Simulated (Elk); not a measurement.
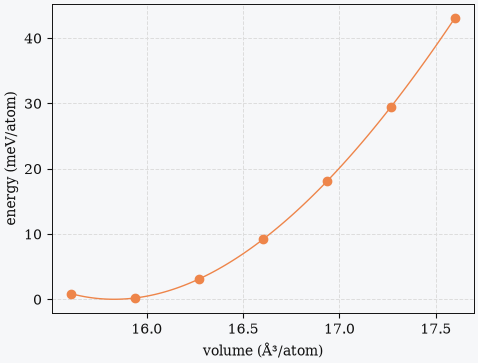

The picture above shows the energy against volume for Al, space group Fm-3m (No. 225).

Cell as given: a = 2.864 Å, b = 2.864 Å, c = 2.864 Å, α = 60.00°, β = 60.00°, γ = 60.00°; 1 atom.

Calculation (Elk 11.2.3 (patched build)): all-electron LAPW DFT, no spin polarisation; energies at scaled volumes of the given cell, shape and fractions fixed, counted from the fit's minimum, third-order Birch-Murnaghan fit. Level: LDA.

| setting | value |
| --- | --- |
| k mesh | 11×11×11 |
| occupations | Fermi–Dirac |
| smearing width | 0.05 eV |
| potentials | APW+lo converged |
| program settings | rgkmax 10 |

Tabulate the plotted points.

```
volume (Å³/atom)  energy (meV/atom)
           15.61               0.86
           15.94               0.20
           16.27               3.10
           16.60               9.18
           16.93              18.07
           17.27              29.48
           17.60              43.09
```

Timing: the LDA equation of state behind this took 54 s of wall time on 4 threads of Arm Neoverse V1. The command was `OMP_NUM_THREADS=4 elk`. The host was shared, so the time is rough.
